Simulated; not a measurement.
A series of calculations on WSe₂ and related structures

Part 1: Relaxation

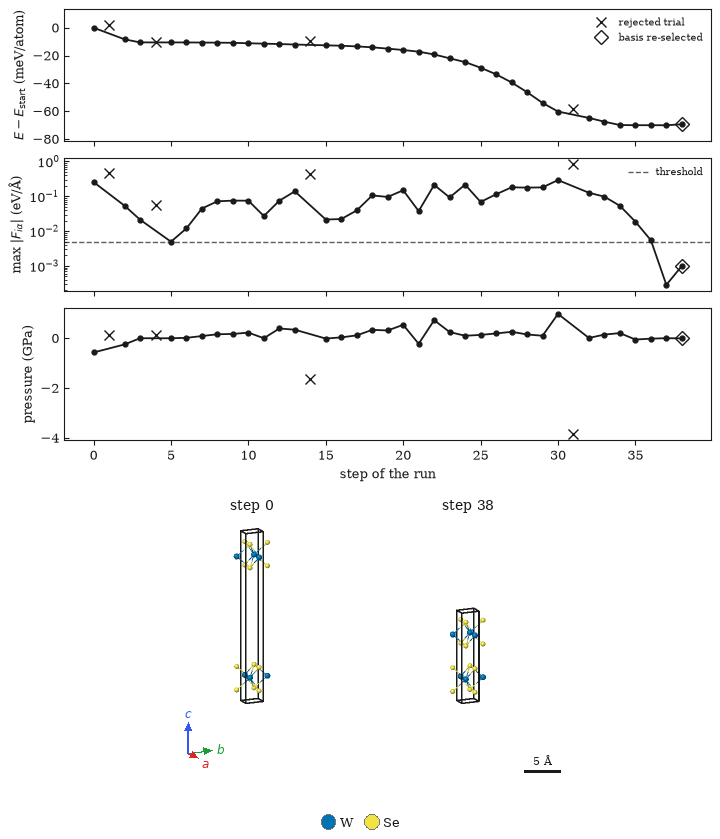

First and last geometry of a relaxation of a crystal of WSe2 (set up in P-3m1), with the history of the run. Style: ball-and-stick. Shown: the cell of the calculation, slightly off an axis.

Computed with DFT PBE+D3(BJ), scalar-relativistic, plane waves, PAW.

Input
```yaml
crystal:
  lattice:
    - [3.317853269, 0.0, 0.0]
    - [-1.6589266345, 2.873345217, 0.0]
    - [0.0, 0.0, 24.06851927]
  atoms:
    - { symbol: W, position: [0.66666667, 0.33333333, 0.14153752] }
    - { symbol: W, position: [0.33333333, 0.66666667, 0.85846248] }
    - { symbol: Se, position: [0.33333333, 0.66666667, 0.21059449] }
    - { symbol: Se, position: [0.66666667, 0.33333333, 0.9275621] }
    - { symbol: Se, position: [0.33333333, 0.66666667, 0.0724379] }
    - { symbol: Se, position: [0.66666667, 0.33333333, 0.78940551] }
basis:
  ecutwfc: 420
kpoints:
  mp_grid: { grid: [12, 12, 2] }
hamiltonian:
  xc: pbe
  dispersion: d3bj
scf:
  occupations: { method: gaussian, width: 0.02 }
output:
  forces: true
  stress: true
  eigenvalues: true
relax:
  adjacent_minimum: "off"
  f_tol: 0.005
  max_steps: 80
  cell: { stress_tol: 0.05 }
```

Run as
```bash
dft run input.yaml --threads 4 --pin off --max-ram 10240MiB --backend cpu --events-out ev --progress --plain --runs-dir out
```

Question: What do the curves and the structures tell?

Answer: It converged. After 33 accepted moves (38 points after the start) the energy has fallen by 69.4 meV per atom. Largest force component: 0.26 eV/Å at the start, 0.001 eV/Å at the end. The pressure goes from −0.57 to −0.01 GPa. The line search rejected the trial steps at points 1, 4, 14, 31 of the run, counted from 0. At 1 point the geometry stayed and the basis and grid were re-selected for the new cell (energy shift of 0.7 meV per atom at most each time). The largest moves relative to the cell, 2.19 Å, are those of Se3 and Se6. Se3 goes along +c. By element the largest moves are Se 2.19 Å, W 1.39 Å. The volume changes by −48.1 %, with a = b 3.318 → 3.279 Å (−1.2 %), c 24.069 → 12.793 Å (−46.8 %). The space group (tolerance 0.01 Å) goes from P-3m1 (No. 164) to P6_3/mmc (No. 194). The run took 4.7 min on 4 threads of Arm Neoverse V1 (shared host), peak memory 0.83 GiB.

Part 2: Relaxation

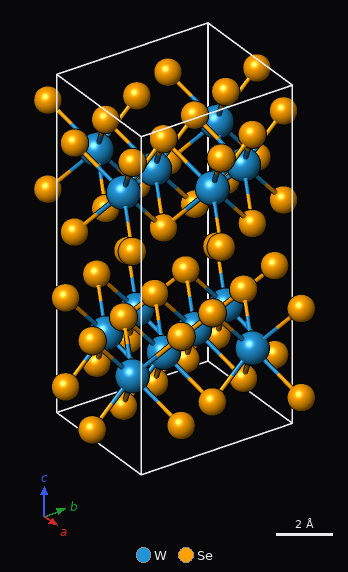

A defect cell of composition W$_{13}$Se$_{28}$, before the relaxation. Style: ball-and-stick. Shown: the cell of the calculation, slightly off an axis.

Case: W vacancy (site d), charge +0, atoms relaxed at the host's cell.

All numbers below come from DFT PBE+D3(BJ), scalar-relativistic, plane waves, PAW.

Settings: plane-wave cutoff 420 eV; k-point mesh 2 × 2 × 2; occupations gaussian; smearing width 0.01 eV; collinear spin; atoms relaxed in a fixed cell; force threshold 0.025 eV/Å; at most 45 steps.

```xyz
41
Lattice="8.1976 2.8397 0.0000 -1.6395 -8.5192 0.0000 0.0000 0.0000 -12.7928" Properties=species:S:1:pos:R:3 pbc="T T T"
W     4.9186   -4.7329   -9.5944
W     3.2790   -1.8932   -9.5944
W     0.0000   -7.5726   -9.5944
W     6.5581   -1.8932   -9.5944
W     4.9186    0.9466   -9.5944
W     0.0000   -1.8932   -9.5944
W     0.0000   -3.7863   -3.1984
W     3.2790   -3.7863   -3.1984
W     1.6395   -0.9466   -3.1984
W     6.5581   -3.7863   -3.1984
W     4.9186   -0.9466   -3.1984
W     1.6395   -6.6260   -3.1984
W     6.5581    1.8932   -3.1984
Se    0.0000   -3.7863   -7.9101
Se    3.2790   -3.7863   -7.9101
Se    1.6395   -0.9466   -7.9101
Se    6.5581   -3.7863   -7.9101
Se    4.9186   -0.9466   -7.9101
Se    1.6395   -6.6260   -7.9101
Se    6.5581    1.8932   -7.9101
Se    1.6395   -4.7329   -1.5141
Se    4.9186   -4.7329   -1.5141
Se    3.2790   -1.8932   -1.5141
Se    0.0000   -7.5726   -1.5141
Se    6.5581   -1.8932   -1.5141
Se    4.9186    0.9466   -1.5141
Se    0.0000   -1.8932   -1.5141
Se    0.0000   -3.7863  -11.2787
Se    3.2790   -3.7863  -11.2787
Se    1.6395   -0.9466  -11.2787
Se    6.5581   -3.7863  -11.2787
Se    4.9186   -0.9466  -11.2787
Se    1.6395   -6.6260  -11.2787
Se    6.5581    1.8932  -11.2787
Se    1.6395   -4.7329   -4.8827
Se    4.9186   -4.7329   -4.8827
Se    3.2790   -1.8932   -4.8827
Se    0.0000   -7.5726   -4.8827
Se    6.5581   -1.8932   -4.8827
Se    4.9186    0.9466   -4.8827
Se    0.0000   -1.8932   -4.8827
```

What does the optimiser find from here?

The largest moves, 0.054 Å, are those of Se14, Se15, Se19, Se28, Se29 and Se33. Se15 goes along [−1 1 3]. Largest moves by element: Se 0.054 Å, W 0.050 Å. The cell stays as it was. Some distances before and after: W1–Se15 2.534 → 2.512 Å. Bond angles that change, for instance: Se14–W6–Se30 136.1° → 132.6°, Se14–W4–Se31 136.1° → 133.8°, Se14–W6–Se20 80.6° → 82.7°. After 3 accepted moves (5 points after the start) the energy has fallen by 0.122 eV per cell of the calculation. The largest force component goes from 0.51 to 0.006 eV/Å. The line search rejected the trial steps at points 1, 4 of the run, counted from 0.

The end point in the same view:

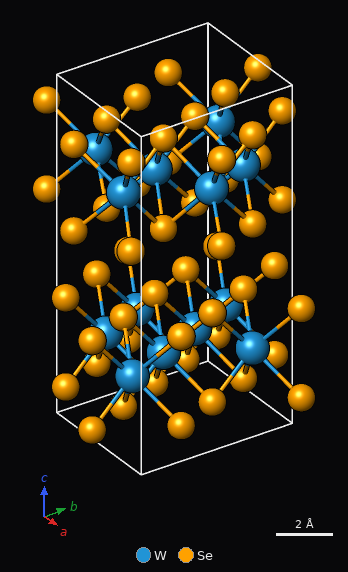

Part 3: Defect

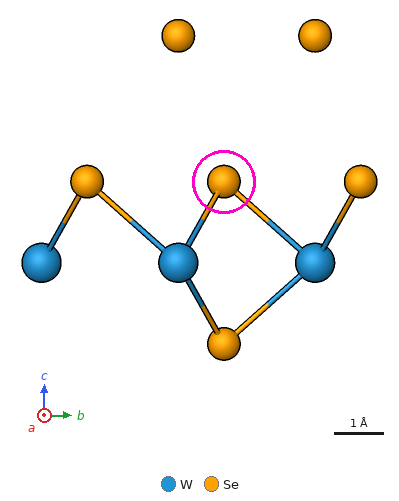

Perfect WSe₂. A ball-and-stick model of the atoms within 4.6 Å of one point, in a slice 5.0 Å thick across the line of sight, seen along the a axis.

Theory: DFT PBE+D3(BJ), scalar-relativistic, plane waves, PAW. Settings: plane-wave cutoff 420 eV; k-point mesh 2 × 2 × 2; occupations gaussian; smearing width 0.01 eV; no spin polarisation. The cell is small and the k-mesh coarse, so the numbers are rough. The axes drawn are those of the host's conventional cell.

A selenium atom is replaced by tungsten at the ringed place, in charge state 0. The supercell has 42 sites, and the atoms are relaxed at the host's cell.

How do the neighbours respond?

In the host the Se atom has 3 W at 2.53 Å; the W atom ends with 3 W at 2.57 Å. Of the host's atoms, a tungsten atom moves furthest from its site, by 0.11 Å. The W atom itself moves about 0.20 Å from where it was put, the exact value depending on how a shift of the host is counted. Relaxing the atoms from the host's sites lowers the energy by 0.23 eV. At a tolerance of 0.02 Å the relaxed supercell has space group P3.

The relaxed defect, seen from the same direction:

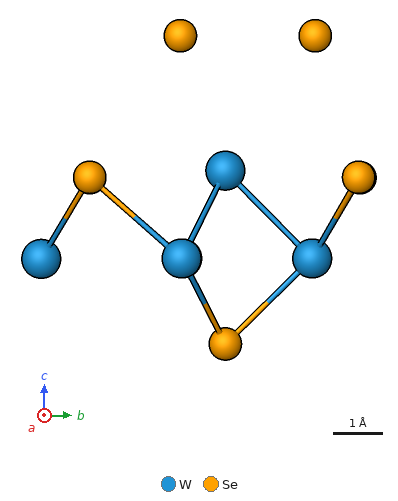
